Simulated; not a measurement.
A periodic structure is given below.

```xyz
2
Lattice="5.2360 0.0000 0.0000 0.0000 5.2360 0.0000 0.0000 0.0000 5.2360" Properties=species:S:1:pos:R:3 pbc="T T T"
K     0.0000    0.0000    0.0000
K     2.6180    2.6180    2.6180
```

What does this file describe?

The element is potassium. Its lattice is body-centred cubic, its space group Im-3m (No. 229). The prototype is body-centred cubic (W type). The cell holds two atoms. The neighbours of K are eight K in a cubic arrangement at 4.53 Å. The bonds build a three-dimensional framework.

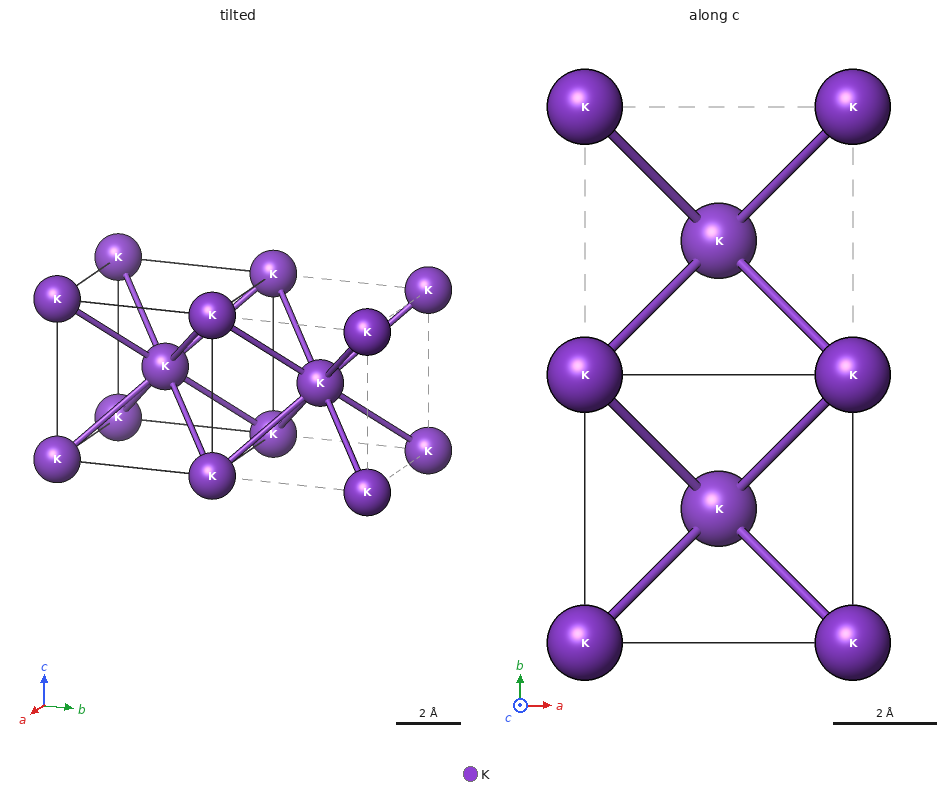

Crystal structure, ball-and-stick style, seen slightly off an axis and along the c axis. One conventional unit cell is drawn solid; the view covers 1×2×1 cells. Colours: potassium purple.

The cell started as a measured structure from the Crystallography Open Database. Earlier steps of the study may have refined or changed the cell and positions. An electronic-structure calculation with the program was run on it.

Time and hardware: a run of the PBE single point behind this took 0.79 s (wall time) on one thread of Arm Neoverse V1, with a peak memory of 0.27 GiB. The host was shared, and the program was a development build.
